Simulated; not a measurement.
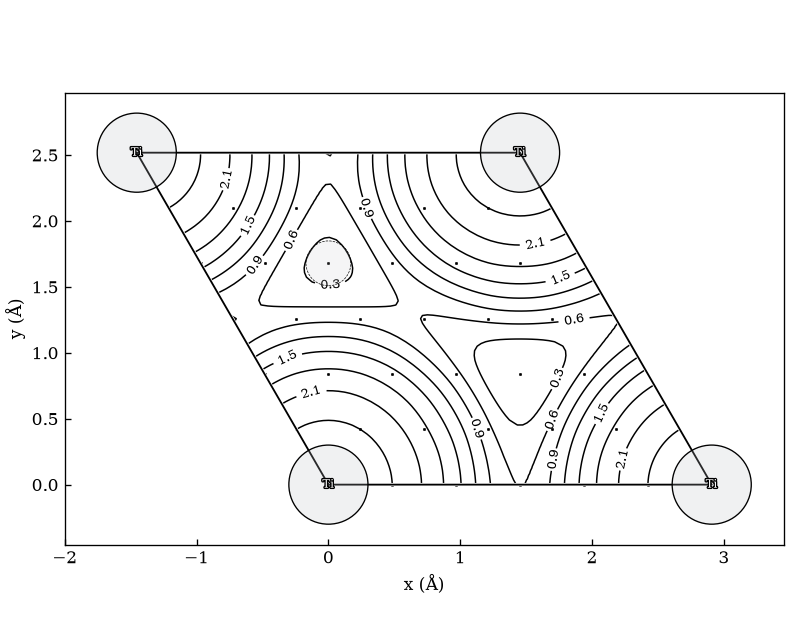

Energy landscape of O on a Ti(111) slab cut from the Fm-3m phase, its upper half relaxed before the scan (3 atoms of substrate and one adsorbate in a 1 × 1 cell). O is moved over the surface cell; relaxed at each place: the height of the adsorbate's atoms; substrate rigid; the origin of the map has the adsorbate above Ti3. Places are given modulo a cell vector. The map is drawn in real space over the plane of the surface. Grid: 6 × 6 points; 10 points were computed and 26 follow by symmetry. All energies are given in eV relative to the lowest grid point. With one adsorbate in each 1 × 1 cell, its nearest image is 2.9 Å away, so neighbouring adsorbates interact. The runs have no spin polarisation; a magnetic state may lie lower. The calculation used an electronic-structure code, DFT PBE, scalar-relativistic, plane waves, PAW. Settings: cutoff 420 eV, k-mesh 9×9×1, gaussian smearing 0.1 eV, no spin polarisation.

Drawn: contour lines labelled in eV, dots at the grid points, labelled circles for the atoms of the top layer and small ones for the second layer, the outline of one cell of the plane. Between grid points the surface is interpolated. 

Summarise what can be read from the map.

The lowest grid point is at a threefold hollow over a third-layer Ti atom, (4/6, 2/6) of the cell vectors. There is a further well near a threefold hollow over a second-layer Ti atom, (2/6, 4/6) of the cell vectors (0.20 eV above the lowest at that grid point). The highest grid point, the top site over a surface Ti atom, (0/6, 0/6) of the cell vectors, lies 2.68 eV above the lowest. On the interpolated surface the easiest way out of the lowest well to the well at a threefold hollow over a second-layer Ti atom, (2/6, 4/6) of the cell vectors passes a barrier of about 0.61 eV. At the lowest point the adsorbate has 3 Ti at 1.91 Å as nearest neighbours, at the highest 1 Ti at 1.60 Å. Its relaxed height above the top atom is 0.91 Å at the lowest and 1.60 Å at the highest point.

Each point was launched as `dft run input.yaml --threads 1 --pin off --max-ram 3072MiB --backend cpu --events-out ev --progress --plain --runs-dir out`. Time for the 10 points that were run: 8.4 min on 1 thread of Arm Neoverse V2, with other jobs on the host.

PAW datasets: the set soft_1.
